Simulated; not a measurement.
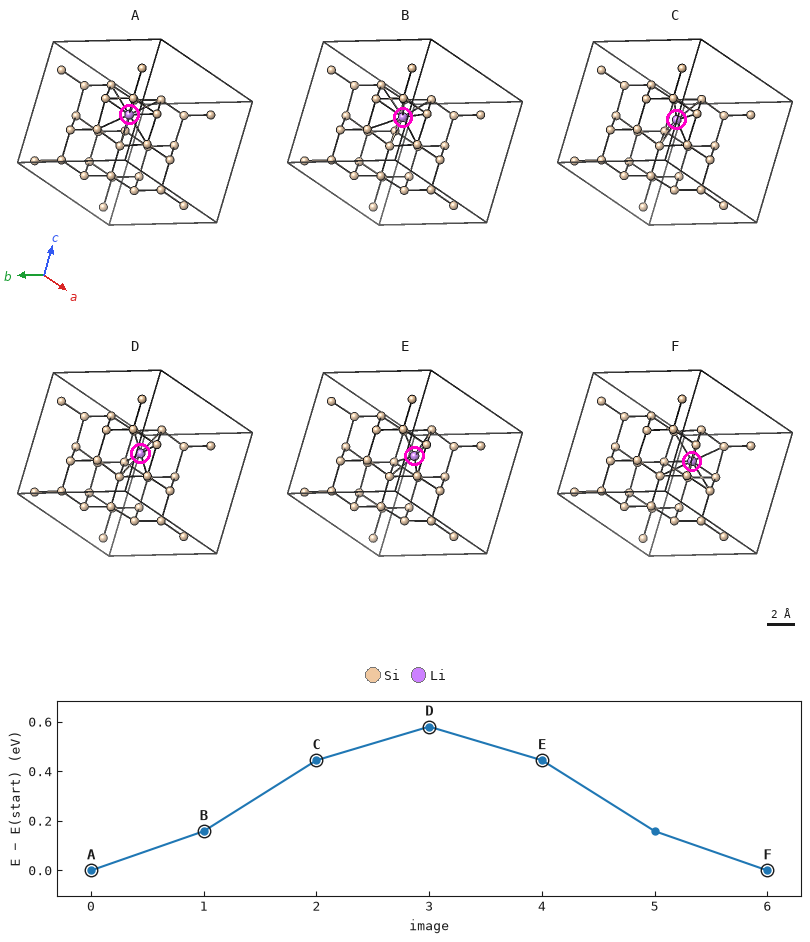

NEB run on a defect cell of composition LiSi32 (33 atoms in the cell). Images are numbered from 0 (start) to 6 (end). Frames A to F are images 0, 1, 2, 3, 4, 6. Style: ball-and-stick. Shown: the simulation cell (origin moved), from a free direction. The moving atom is ringed, with any periodic copies. Bonds to atoms that aren't drawn are left out.

These are results of an electronic-structure code, DFT PBE, scalar-relativistic, plane waves, PAW, not measurements. Set-up: plane-wave cutoff 420 eV; k-point mesh 2 × 2 × 2; Gaussian smearing 0.02 eV; 5 movable images; climbing image.

Read off the barrier and say what moves.

The barrier is about 0.58 eV in both directions, with image 3 at the top; the ends have the same energy. The Li atom travels furthest, 2.37 Å from end to end, along +a, on a straight line. At the highest image its nearest neighbour (Si) is 2.36 Å away, against 2.45 Å at the start, and the surrounding atoms stand up to 0.05 Å off the mean of their end positions. The band converged in 3 iterations. The largest component of the band force went from 0.75 to 0.014 eV/Å. The climbing image converged on the top of the path. Its curvatures weren't checked.

Cost: 3.5 min on 4 threads of Arm Neoverse V1, with other jobs on the host, peak memory 2.8 GiB.
